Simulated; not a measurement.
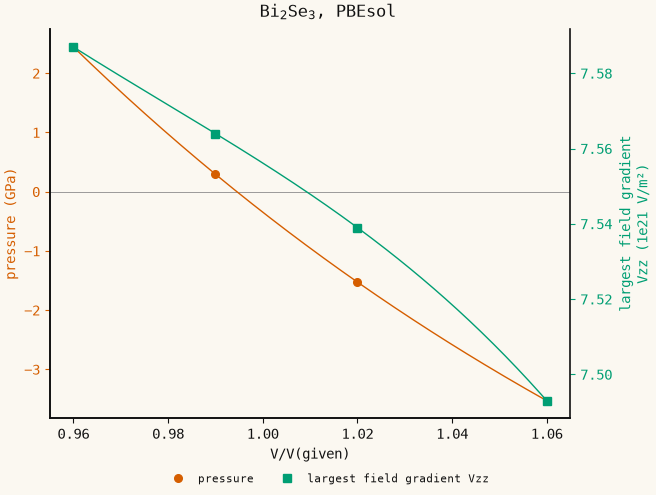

Caption: Pressure and largest field gradient Vzz against V/V(given) for Bi₂Se₃, space group R-3m (No. 166).

V(given) is 28.38 Å³/atom.

The pressure falls from 2.443 GPa at V/V(given) 0.96 to −3.529 GPa at 1.06, and changes sign near 0.99. The largest field gradient Vzz falls from 7.587 1e21 V/m² at V/V(given) 0.96 to 7.493 1e21 V/m² at 1.06.

Computed with an electronic-structure code: periodic Kohn-Sham DFT of a crystal at fixed atoms, scaled to the stated factor times the given cell; pressure positive in compression. Level: PBEsol, no spin-orbit coupling.

| setting | value |
| --- | --- |
| method | frozen-core PAW |
| relativity | scalar |
| k mesh | 6×6×6 |
| occupations | Fermi–Dirac |
| smearing width | 0.03 eV |
| wave cutoff | 420 eV |
| PAW set | soft_2 |

Cell as given: a = 9.840 Å, b = 9.840 Å, c = 9.840 Å, α = 24.30°, β = 24.30°, γ = 24.30°; 5 atoms.

Keep in mind: PAW files made with PBE; field gradient without spin-orbit coupling on heavy atoms; no spin-orbit coupling on heavy atoms; small gap, it may come from the mesh; the atomic fractions, and in a volume scan the shape, are frozen while scaling, which makes layered, chain and framework solids too stiff.

Input of one of the runs behind the figure:
```
crystal:
  lattice:
    - [2.085218235, 1.2039013093, 9.6085459482]
    - [-2.085218235, 1.2039013093, 9.6085459482]
    - [0.0, -2.4078026186, 9.6085459482]
  atoms:
    - { symbol: Bi, position: [0.4008, 0.4008, 0.4008] }
    - { symbol: Bi, position: [0.5992, 0.5992, 0.5992] }
    - { symbol: Se, position: [0.0, 0.0, 0.0] }
    - { symbol: Se, position: [0.2117, 0.2117, 0.2117] }
    - { symbol: Se, position: [0.7883, 0.7883, 0.7883] }
kpoints:
  mp_grid: { grid: [6, 6, 6] }
scf:
  occupations: { method: fermi_dirac, width: 0.03 }
hamiltonian:
  xc: pbesol
  pseudopotentials: { kind: paw }
output:
  forces: true
  stress: true
  eigenvalues: true
  efg: { contact_densities: true }
  write_density: true
  write_potential: true
  elf: true
  volumetric_format: npy
```

Run as:
```bash
dft run input.yaml --threads 2 --pin off --max-ram 8192MiB --backend cpu --events-out ev --progress --plain --runs-dir out
```

Time and hardware: 4 timed runs behind this (inputs of 5 atoms) took 5.8 to 9.2 s of wall time each, on 2 threads of Intel Xeon Platinum 8488C (Sapphire Rapids). The hosts were shared, and the program was a development build.
